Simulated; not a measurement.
**HgTe: one change and its effect**

System: HgTe (6 atoms in the cell).
Method of the first run: DFT, r2SCAN, plane-wave PAW, default files, scalar-relativistic, no spin polarisation.

The structure derives from a Materials Project entry. Text and figures count atoms from 1; the logs count them from 0 in places.

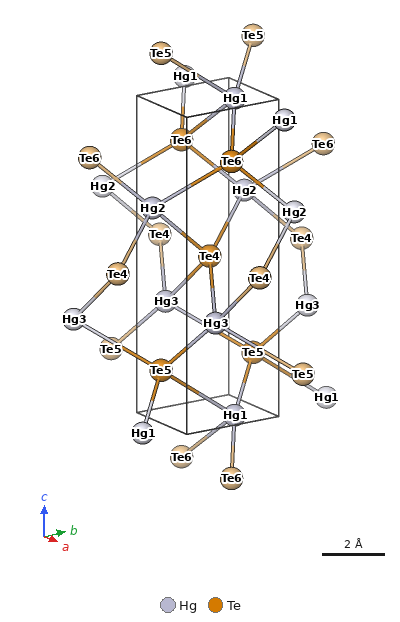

Figure 1. The starting structure (ball-and-stick view of the cell of the calculation, seen slightly off an axis; neighbours outside the cell are drawn fainter; atoms are numbered from 1 in the order of the input). Near neighbours in the crystal (not all of them lie inside the picture): Hg has 4 Te at 2.72 to 3.34 Å; Te has 4 Hg at 2.72 to 3.34 Å.

### The input, the first run
```yaml
crystal:
  lattice:
    - [4.6629258666, 0.0, 0.0]
    - [-2.3314629333, 4.0382122564, 0.0]
    - [0.0, 0.0, 10.4080035]
  atoms:
    - { symbol: Hg, position: [0.68831917, 0.68831917, 0.0] }
    - { symbol: Hg, position: [0.31168083, 0.0, 0.6666666667] }
    - { symbol: Hg, position: [0.0, 0.31168083, 0.3333333333] }
    - { symbol: Te, position: [0.5137172, 0.5137172, 0.5] }
    - { symbol: Te, position: [0.4862828, 0.0, 0.1666666667] }
    - { symbol: Te, position: [0.0, 0.4862828, 0.8333333333] }
kpoints:
  mp_grid: { grid: [8, 8, 4] }
scf:
  occupations: { method: fermi_dirac, width: 0.01 }
hamiltonian:
  xc: r2scan
  pseudopotentials: { kind: paw }
output:
  forces: true
  stress: true
  populations: true
  efg: { quadrupole_moments_barn: { Hg: 0.387 }, contact_densities: true }
relax:
  f_tol: 0.02
  max_steps: 60
```

Command:
```bash
dft run input.yaml --threads 1 --pin off --max-ram 3072MiB --backend cpu --events-out ev --progress --plain --runs-dir out
```

Hardware: 1 thread of Arm Neoverse V2, 24 GiB of memory available, shared host.

### Output, shortened to warnings, some set-up lines, iterations and results (the first run)
```
Warning: output.stress: scf.convergence.dr2_threshold = 1e-7 eV (the SCF's general default) is looser than the 6e-10 eV advised for a printed stress (1e-10 eV for each atom of the cell: 6). What an SCF threshold leaves in a stress goes as its square root, and in the free energy as the threshold itself, and one threshold admits the most on a small cell: of the crystals measured, under no hybrid …
Basis set: ecut = 500 eV, 4975 PW (Γ), exchange–correlation on 144×144×320 points (64 copies of the dense FFT grid, shifted against one another)
Symmetry: 6 space group operations
k-points: 35 of 256 (time reversal used)
Initial density: superposition of atomic densities (neutral atoms: chi_scale 0, normalization atom), corrected by the library's trained network
[...]
SCF iter   1: F=—  HF=-62468.921327 eV  |F-HF|=—  |Δ(HF+E_count)|=         —  Δρ=6.34e-3  dr2=5.26e-2  dr2_τ=4.56e-2  ethr=1.77e-3  ⟨swp⟩=6.8  Hψ=9085  notcnv=0  defer=21
SCF iter   2: F=—  HF=-62468.928340 eV  |F-HF|=—  |Δ(HF+E_count)|=   7.01e-3  Δρ=3.03e-3  dr2=8.88e-3  dr2_τ=2.11e-3  ethr=4.87e-5  ⟨swp⟩=2.9  Hψ=3842  notcnv=0  defer=177
SCF iter   3: F=—  HF=-62468.930682 eV  |F-HF|=—  |Δ(HF+E_count)|=   2.34e-3  Δρ=9.28e-4  dr2=1.26e-3  dr2_τ=3.89e-5  ethr=8.22e-6  ⟨swp⟩=2.4  Hψ=3190  notcnv=0  defer=177
SCF iter   4: F=—  HF=-62468.931143 eV  |F-HF|=—  |Δ(HF+E_count)|=   4.61e-4  Δρ=1.42e-4  dr2=2.44e-5  dr2_τ=5.85e-6  ethr=1.16e-6  ⟨swp⟩=2.0  Hψ=3251  notcnv=0  defer=177
SCF iter   5: F=-62468.931171 eV  HF=-62468.931168 eV  |F-HF|=3.47e-6  |Δ(HF+E_count)|=   2.48e-5  Δρ=5.26e-5  dr2=4.13e-6  dr2_τ=2.82e-7  ethr=2.26e-8  ⟨swp⟩=2.0  Hψ=3568  …
[... 15 lines ...]
SCF 3 converged in 5 iterations: F = -62468.931639 eV  dr2 = 3.61e-8
relax step   3: F+E_penalty+E_count = -62468.93163909 eV  Δ(F+E_penalty+E_count) = -3.896e-4 eV  max|allowed force component| = 3.669e-3 eV/Å  Δτ_max = 0.0061 Å  (5 SCF …
SCF iter   1: F=—  HF=-62468.931639 eV  |F-HF|=—  |Δ(HF+E_count)|=         —  Δρ=3.55e-6  dr2=3.60e-8  dr2_τ=2.86e-9  ethr=3.33e-11  ⟨swp⟩=1.0  Hψ=6370  notcnv=0
SCF iter   2: F=-62468.931639 eV  HF=-62468.931639 eV  |F-HF|=7.87e-9  |Δ(HF+E_count)|=   5.94e-9  Δρ=2.15e-6  dr2=1.31e-8  dr2_τ=3.30e-10  ethr=3.33e-11  ⟨swp⟩=4.0  Hψ=6534  …
SCF 4 converged in 2 iterations: F = -62468.931639 eV  dr2 = 1.31e-8
NSCF: frozen V_eff on 35 k-points
the band table was solved once a step of the walk had ended and its energy, with any forces and stress, was formed, with the checks that follow a solve (8900 applications of the Hamiltonian). They found nothing against the state; the energy, forces and stress were not computed again …
SCF converged after 2 iterations
Free energy (F): -62468.931639 eV
Harris-Foulkes:  -62468.931639 eV  (|F-HF|=7.87e-9)
Internal energy: -62468.931639 eV  (E = F + TS)
E sigma→0 (E₀):  -62468.931639 eV
Fermi energy:    9.266093 eV
--- Per-component energies (eV) ---
  E_band       = -2363.867821
  E_kinetic    = 2349.860775
  E_local      = -13472.523422  (includes V_loc(G=0)·N_el)
  E_nonlocal   = -708.460688
  E_hartree    = 6572.687977
  E_xc         = -968.170807
  E_vxc        = -1201.905895  (∫ρ·V_xc dr)
  E_paw        = -43974.354704  (= ΣΔE_a)
  E_vpaw       = -2556.981794  (= ΣTr[D̂ρ^β])
  E_aug_tail   = 0.001068  (compensation charges beyond the density's cutoff)
  E_vtau       = 80.764837  (kinetic-family band-sum trace: ∫τ·v_τ [+ j·A + Jᵃ·Aᵃ] dr)
  E_ewald      = -12268.379621
  E_core_change = 0.407783  (= ΣΔE_core)
  E_smearing   = -0.000000  (= −TS)
  E_closure    = -0.000000  (closes the sum)
  Σ components = -62468.931639   (vs F -62468.931639, Δ=0.00e0)
--- Forces (eV/Å), atoms counted from 1 ---
  atom   1  Hg     0.00183347     0.00317566    -0.00000000
  atom   2  Hg    -0.00366694     0.00000000     0.00000000
  atom   3  Hg     0.00183347    -0.00317566     0.00000000
  atom   4  Te    -0.00037572    -0.00065076     0.00000000
  atom   5  Te     0.00075143    -0.00000000    -0.00000000
  atom   6  Te    -0.00037572     0.00065076    -0.00000000
  max |Σ_I F_I| component: 3.00e-17 eV/Å
--- Stress (GPa, compression-positive) ---
        0.032027       0.000000      -0.000000
       -0.000000       0.032027       0.000000
       -0.000000       0.000000      -0.052711
  P = ⅓ Tr σ = 0.0038 GPa (0.038 kbar)
--- PAW observables at the nuclei: V_zz in 10²¹ V/m², potentials from the cell's mean, atoms counted from 1 ---
  atom   1  Hg V_zz =   -49.501853   η = 0.0701   by run symmetry: allowed   C_q = -463.2195 MHz
            electrostatic potential = -16789.109903 V   contact ρ = 14123263.765765 e/Å³
  atom   2  Hg V_zz =   -49.501853   η = 0.0701   by run symmetry: allowed   C_q = -463.2195 MHz
            electrostatic potential = -16789.109903 V   contact ρ = 14123263.765681 e/Å³
  atom   3  Hg V_zz =   -49.501853   η = 0.0701   by run symmetry: allowed   C_q = -463.2195 MHz
            electrostatic potential = -16789.109903 V   contact ρ = 14123263.765765 e/Å³
[...]
```

The second run used a changed input.

### The two runs side by side

```csv
quantity,the first run,the second run
outcome,converged,converged
free energy per atom (eV),−10411.4886,−10396.8168
gap on the mesh (eV),0.93,0.50
pressure (GPa),0.00,0.40
largest force (eV/Å),0.004,0.002
SCF iterations,18,22
irreducible k-points,35,35
wall time (shared host),3.6 min,1.9 min
```

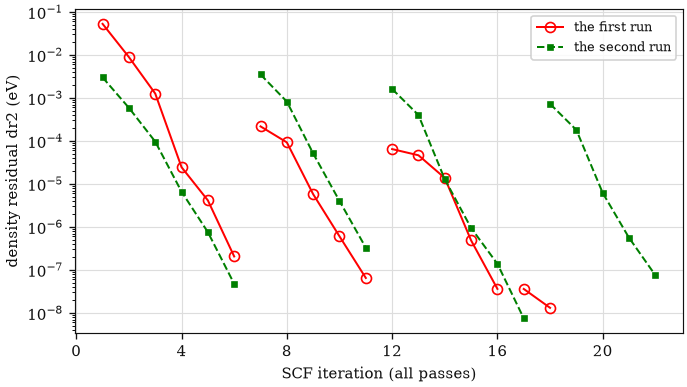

Figure 2. Convergence of the two runs: density residual dr2 against the SCF iteration. A break in a curve parts two SCF passes. The first run takes 18 iterations in all, and the second run takes 22.

Which change of the input explains these differences?

The change (lines with − go, lines with + come):
```diff
-  xc: r2scan
+  xc: pbe
```

The total energies belong to different methods, so their difference says nothing on which is more stable or more accurate. The gap on the mesh goes from 0.93 to 0.50 eV. The pressure goes from 0.00 to 0.40 GPa. The functional changes from r2SCAN to PBE. The SCF takes 22 iterations over all geometry steps against 18. The default cutoff goes from 500 to 420 eV with the change. On the same kind of shared host the second run took about 0.51 times as long.

### Output, shortened to warnings, some set-up lines, iterations and results (the second run)
```
Warning: output.stress: scf.convergence.dr2_threshold = 1e-7 eV (the SCF's general default) is looser than the 6e-10 eV advised for a printed stress (1e-10 eV for each atom of the cell: 6). What an SCF threshold leaves in a stress goes as its square root, and in the free energy as the threshold itself, and one threshold admits the most on a small cell: of the crystals measured, under no hybrid …
Basis set: ecut = 420 eV, 3809 PW (Γ), exchange–correlation on 64×64×144 points (8 copies of the dense FFT grid, shifted against one another)
Symmetry: 6 space group operations
k-points: 35 of 256 (time reversal used)
Initial density: superposition of atomic densities (neutral atoms: chi_scale 0, normalization atom), corrected by the library's trained network
[...]
SCF iter   1: F=—  HF=-62380.885626 eV  |F-HF|=—  |Δ(HF+E_count)|=         —  Δρ=1.17e-3  dr2=2.99e-3  ethr=1.77e-3  ⟨swp⟩=6.6  Hψ=8923  notcnv=0  defer=24
SCF iter   2: F=—  HF=-62380.887599 eV  |F-HF|=—  |Δ(HF+E_count)|=   1.97e-3  Δρ=6.07e-4  dr2=5.87e-4  ethr=2.77e-6  ⟨swp⟩=3.1  Hψ=4914  notcnv=0  defer=176
SCF iter   3: F=—  HF=-62380.888064 eV  |F-HF|=—  |Δ(HF+E_count)|=   4.66e-4  Δρ=2.08e-4  dr2=9.61e-5  ethr=5.44e-7  ⟨swp⟩=2.4  Hψ=3474  notcnv=0  defer=176
SCF iter   4: F=-62380.888138 eV  HF=-62380.888135 eV  |F-HF|=3.61e-6  |Δ(HF+E_count)|=   7.02e-5  Δρ=5.26e-5  dr2=6.58e-6  ethr=8.89e-8  ⟨swp⟩=2.0  Hψ=3044  notcnv=0  …
SCF iter   5: F=-62380.888140 eV  HF=-62380.888139 eV  |F-HF|=3.41e-7  |Δ(HF+E_count)|=   4.65e-6  Δρ=1.78e-5  dr2=7.54e-7  ethr=6.09e-9  ⟨swp⟩=2.0  Hψ=3043  notcnv=0  …
[... 20 lines ...]
SCF iter   3: F=—  HF=-62380.900654 eV  |F-HF|=—  |Δ(HF+E_count)|=   2.81e-5  Δρ=5.65e-5  dr2=6.15e-6  ethr=1.65e-7  ⟨swp⟩=2.0  Hψ=3022  notcnv=0  defer=186
SCF iter   4: F=—  HF=-62380.900786 eV  |F-HF|=—  |Δ(HF+E_count)|=   1.32e-4  Δρ=1.43e-5  dr2=5.57e-7  ethr=5.69e-9  ⟨swp⟩=2.0  Hψ=3034  notcnv=0  defer=186
SCF iter   5: F=-62380.900786 eV  HF=-62380.900786 eV  |F-HF|=2.78e-8  |Δ(HF+E_count)|=   2.13e-7  Δρ=6.07e-6  dr2=7.50e-8  ethr=9.26e-11  ⟨swp⟩=5.0  Hψ=7980  notcnv=0
SCF 4 converged in 5 iterations: F = -62380.900786 eV  dr2 = 7.50e-8
relax step   4: F+E_penalty+E_count = -62380.90078614 eV  Δ(F+E_penalty+E_count) = -6.128e-4 eV  max|allowed force component| = 2.258e-3 eV/Å  Δτ_max = 0.0216 Å  (5 SCF …
NSCF: frozen V_eff on 35 k-points
the band table was solved once a step of the walk had ended and its energy, with any forces and stress, was formed, with the checks that follow a solve (10656 applications of the Hamiltonian). They found nothing against the state; the energy, forces and stress were not computed again …
SCF converged after 5 iterations
Free energy (F): -62380.900786 eV
Harris-Foulkes:  -62380.900786 eV  (|F-HF|=2.78e-8)
Internal energy: -62380.900786 eV  (E = F + TS)
E sigma→0 (E₀):  -62380.900786 eV
Fermi energy:    9.314758 eV
--- Per-component energies (eV) ---
  E_band       = -2256.099623
  E_kinetic    = 2349.779677
  E_local      = -13402.214452  (includes V_loc(G=0)·N_el)
  E_nonlocal   = -713.448811
  E_hartree    = 6535.498149
  E_xc         = -1032.338897
  E_vxc        = -1096.737576  (∫ρ·V_xc dr)
  E_paw        = -43820.443377  (= ΣΔE_a)
  E_vpaw       = -2464.463063  (= ΣTr[D̂ρ^β])
  E_aug_tail   = 0.002273  (compensation charges beyond the density's cutoff)
  E_ewald      = -12297.735347
  E_smearing   = -0.000000  (= −TS)
  E_closure    = 0.000000  (closes the sum)
  Σ components = -62380.900786   (vs F -62380.900786, Δ=0.00e0)
--- Forces (eV/Å), atoms counted from 1 ---
  atom   1  Hg    -0.00106985    -0.00185303    -0.00000000
  atom   2  Hg     0.00213970     0.00000000    -0.00000000
  atom   3  Hg    -0.00106985     0.00185303     0.00000000
  atom   4  Te     0.00112909     0.00195565     0.00000000
  atom   5  Te    -0.00225819    -0.00000000     0.00000000
  atom   6  Te     0.00112909    -0.00195565    -0.00000000
  max |Σ_I F_I| component: 5.98e-17 eV/Å
--- Stress (GPa, compression-positive) ---
        0.442672      -0.000000      -0.000000
       -0.000000       0.442672       0.000000
       -0.000000       0.000000       0.305361
  P = ⅓ Tr σ = 0.3969 GPa (3.969 kbar)
--- PAW observables at the nuclei: V_zz in 10²¹ V/m², potentials from the cell's mean, atoms counted from 1 ---
  atom   1  Hg V_zz =   -38.297031   η = 0.1045   by run symmetry: allowed   C_q = -358.3690 MHz
            electrostatic potential = -16789.146495 V   contact ρ = 14129402.410789 e/Å³
  atom   2  Hg V_zz =   -38.297031   η = 0.1045   by run symmetry: allowed   C_q = -358.3690 MHz
            electrostatic potential = -16789.146495 V   contact ρ = 14129402.410784 e/Å³
  atom   3  Hg V_zz =   -38.297031   η = 0.1045   by run symmetry: allowed   C_q = -358.3690 MHz
            electrostatic potential = -16789.146495 V   contact ρ = 14129402.410789 e/Å³
  atom   4  Te V_zz =   -33.555207   η = 0.6853   by run symmetry: allowed
            electrostatic potential = -8648.282874 V   contact ρ = 1468748.185390 e/Å³
[...]
```

For both runs: Warnings: the field gradients leave out spin–orbit coupling; the SCF threshold is looser than advised for the printed stress. Spin–orbit coupling is left out, which matters for Hg.
